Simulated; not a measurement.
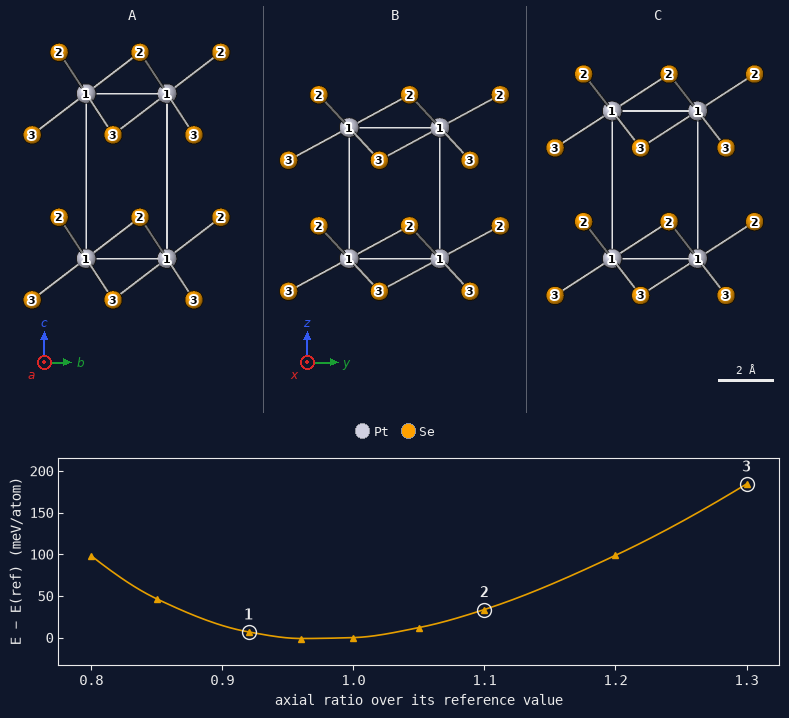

A scan of a crystal of PtSe₂ (P-3m1): the ratio of the cell's length along z to its lengths across, counted as 1 for the reference, is changed at fixed volume (a c/a path), with the atoms kept at their fractional coordinates. x, y and z are the Cartesian axes of the input. The frames are shuffled; the numbered points of the plot belong to them. A ball-and-stick model of the cell of the calculation, seen along the a axis.

Theory: DFT PBEsol, scalar-relativistic, plane waves, PAW. Settings: plane-wave cutoff 420 eV; k-point mesh 18 × 18 × 10; occupations gaussian; smearing width 0.15 eV; no spin polarisation. Energies (free energies at the smearing named) are counted from the cell as listed in its source, which wasn't relaxed.

Which frame belongs to which numbered point?

Point 1 is frame B (the relative ratio 0.92, 6.8 meV/atom); 2 is frame C (the relative ratio 1.10, 33.7 meV/atom); 3 is frame A (the relative ratio 1.30, 184.3 meV/atom). Of the computed points the lowest is at the relative ratio 0.96, −1.1 meV/atom. The unrelaxed reference is under a pressure of 2.1 GPa. The distortion keeps the space group P-3m1. At the relative ratio 1.30 the cell of the drawing goes a 3.724 → 3.412 Å, b 3.724 → 3.412 Å, c 5.062 → 6.030 Å.

Limits of the set-up: layers or molecules are held without a dispersion correction, so any spacing between them is unreliable.

Run times: 9 of the runs behind this (PBEsol single point; inputs of 3 atoms) took 12 to 18 s of wall time each (median 12 s), on one thread of Intel Xeon 6975P-C (Granite Rapids). Launch command: `dft run input.yaml --threads 1 --pin off --max-ram 2560MiB --backend cpu --events-out ev --progress --plain --runs-dir out`. The hosts were shared, and the program was a development build.
